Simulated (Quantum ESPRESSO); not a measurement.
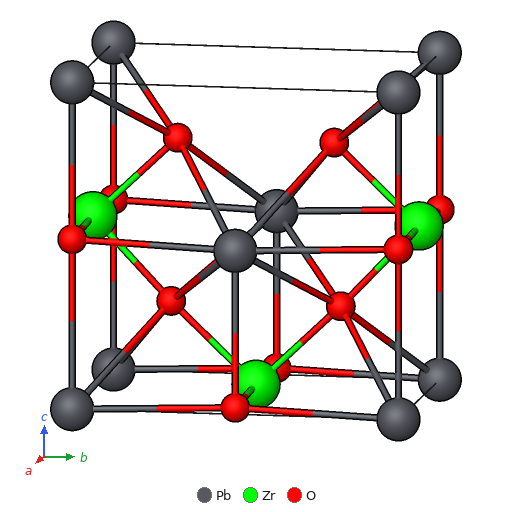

System: ZrPbO₃, space group Amm2 (No. 38). The picture shows the conventional cell.

Input of the run:
```
&CONTROL
  calculation = 'scf'
  prefix = 'pwscf'
  outdir = './tmp'
  pseudo_dir = './pseudo'
  tstress = .true.
  disk_io = 'nowf'
/
&SYSTEM
  ibrav = 0
  nat = 5
  ntyp = 3
  ecutwfc = 45
  ecutrho = 360
  nbnd = 31
  occupations = 'smearing'
  smearing = 'fd'
  degauss = 0.00367493
/
&ELECTRONS
  conv_thr = 1d-09
  electron_maxstep = 120
  mixing_beta = 0.5
/
ATOMIC_SPECIES
Pb   207.2000 pb_pbesol_v1.uspp.F.UPF
Zr    91.2240 zr_pbesol_v1.uspp.F.UPF
O     15.9990 o_pbesol_v1.2.uspp.F.UPF
CELL_PARAMETERS angstrom
   4.1340000000    0.0000000000    0.0000000000
   0.0000000000    2.9450000000    2.9485000000
   0.0000000000   -2.9450000000    2.9485000000
ATOMIC_POSITIONS crystal
Pb     0.0000000000    0.0000000000    0.0000000000
Zr     0.5000000000    0.5310000000    0.5310000000
O      0.0000000000    0.5200000000    0.5200000000
O      0.5000000000    0.0380000000    0.5180000000
O      0.5000000000    0.5180000000    0.0380000000
K_POINTS automatic
7 7 7 0 0 0
```

Launched with:
```bash
OMP_NUM_THREADS=1 mpirun -n 2 pw.x -nk 2 -in pw.in > pw.out
```

Calculation (Quantum ESPRESSO 7.5): plane-wave DFT, no spin polarisation; energies at scaled volumes of the given cell, shape and fractions fixed, counted from the fit's minimum, third-order Birch-Murnaghan fit. Level: PBEsol.

| setting | value |
| --- | --- |
| k mesh | 7×7×7 |
| occupations | Fermi–Dirac |
| smearing width | 0.05 eV |
| potentials | GBRV 1.5 PBEsol |
| wave cutoff | 612.3 eV |
| density cutoff | 4898 eV |

Predict the energy against volume. The volume takes the values 13.50, 13.78, 14.07, 14.36, 14.65, 14.93, 15.22 Å³/atom.

A third-order Birch–Murnaghan fit gives V0 = 14.23 Å³/atom, B0 = 169 GPa and B′ = 4.4. The energy is 21.85 meV/atom at volume 13.50 Å³/atom and 32.10 meV/atom at 15.22 Å³/atom; the lowest computed point is at volume 14.36 Å³/atom (0.60 meV/atom).

| volume (Å³/atom) | energy (meV/atom) |
| --- | --- |
| 13.50 | 21.85 |
| 13.78 | 7.79 |
| 14.07 | 0.95 |
| 14.36 | 0.60 |
| 14.65 | 6.06 |
| 14.93 | 16.74 |
| 15.22 | 32.10 |

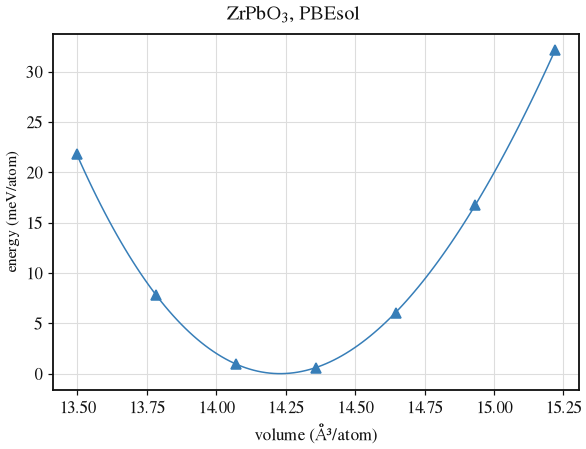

Note: spin-orbit coupling left out, heavy elements; the atomic fractions, and in a volume scan the shape, are frozen while scaling, which makes layered, chain and framework solids too stiff.

Timing: the PBEsol equation of state behind this (5 atoms in its input) took 6.4 min (wall time) on 2 MPI ranks of Intel Xeon Platinum 8488C (Sapphire Rapids). The host was shared, so the time is rough.
